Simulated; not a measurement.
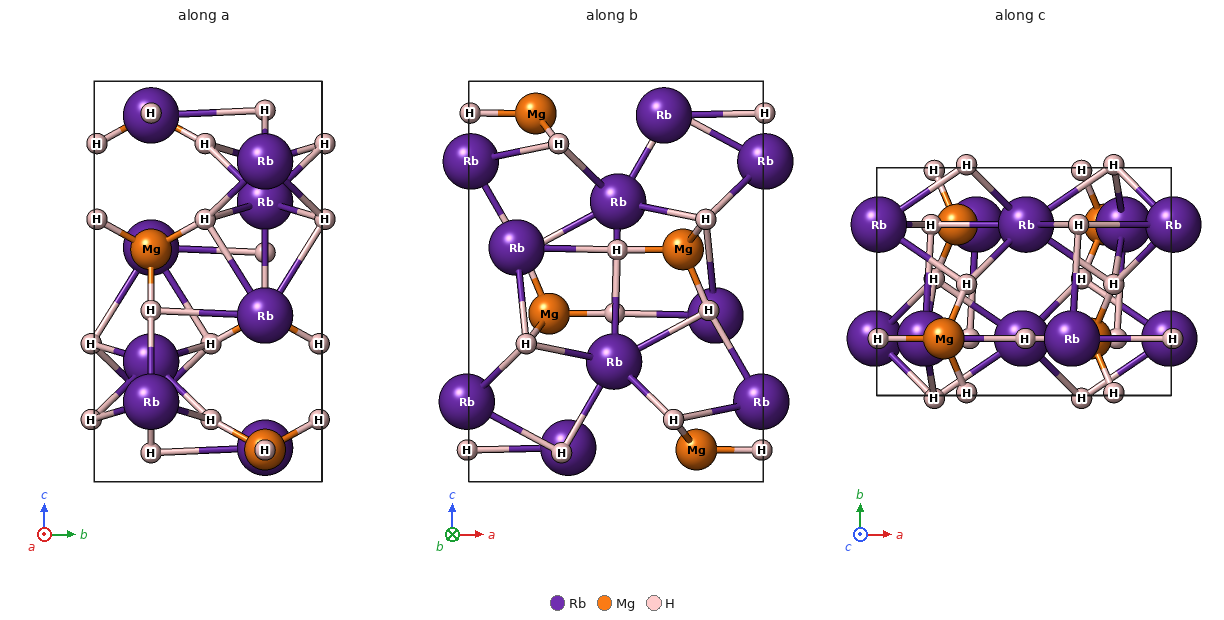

Drawn in the ball-and-stick manner and seen along the a axis, along the b axis and along the c axis. The wireframe shows the conventional unit cell.

Sticks join H–Mg up to 2.33 Å, H–Rb up to 3.36 Å (cut-off distances).

What composition does the cell have?

Rb2MgH4. The cell holds 8 Rb, 4 Mg, 16 H, counting shared atoms by their share.

Which Bravais lattice does it have?

Primitive orthorhombic.

The model was built from a structure listed in the Materials Project. Earlier steps of the study may have refined or changed the cell and positions. It was the input of a calculation with the program.

Cost: the run behind this (28 atoms in its input) took 3.2 min (wall time) on one thread of Intel Xeon Platinum 8259CL (Skylake/Cascade Lake). The host was shared, so the time is rough. The program was a development build.
